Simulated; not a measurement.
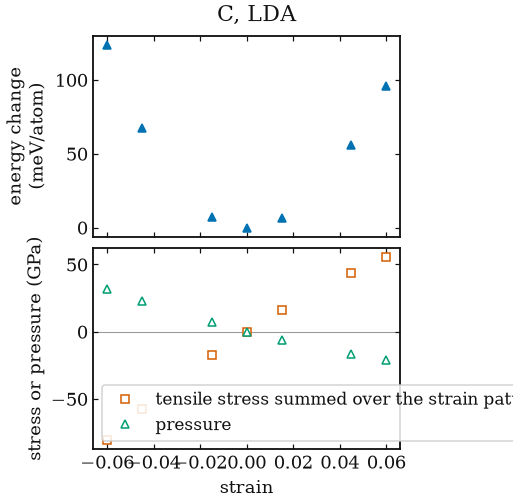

The picture above shows the energy change, tensile stress summed over the strain pattern and pressure against strain for C, space group Fmmm (No. 69).

Starting cell:
```xyz
2
Lattice="0.0000 2.1167 3.3597 1.2228 0.0000 3.3597 1.2228 2.1167 0.0000" Properties=species:S:1:pos:R:3 pbc="T T T"
C     1.2228    0.7057    3.3597
C     1.2228    3.5276    3.3597
```

How it was computed, with an electronic-structure code: homogeneous strain of a crystal along one Voigt pattern with engineering shear, fractional coordinates fixed, by plane-wave density functional theory with PAW datasets, free energies less that of the undisturbed cell, pressure positive in compression; scalar-relativistic. Level: LDA, no spin polarisation.

- wave cutoff: 420 eV
- k mesh: 16×16×16
- occupations: Gaussian
- smearing width: 0.03 eV
- k shift: (0, 0, 0) (mesh steps)
- start: relaxed
- strain pattern: (1, 0, 0, 0, 0, 0) (xx yy zz yz xz xy with engineering shear)

The points at strain −0.0300, 0.0300 and 0.0525 are left out of the plot. What values does the calculation give there?

| strain | energy change (meV/atom) | tensile stress summed over the strain pattern (GPa) | pressure (GPa) |
| --- | --- | --- | --- |
| −0.0300 | 29 | −37 | 14.3 |
| 0.0300 | 25 | 30 | −11.7 |
| 0.0525 | 74 | 50 | −19.1 |

Time and hardware: 10 of the runs behind this (LDA single point; inputs of 2 atoms) needed 4.7 to 7.5 s of wall time each (median 5.3 s), on one thread of Arm Neoverse V2. Launch command: `dft run input.yaml --threads 1 --pin off --max-ram 2560MiB --backend cpu --events-out ev --progress --plain --runs-dir out`. The hosts were shared, so the times are rough. The program was a development build.
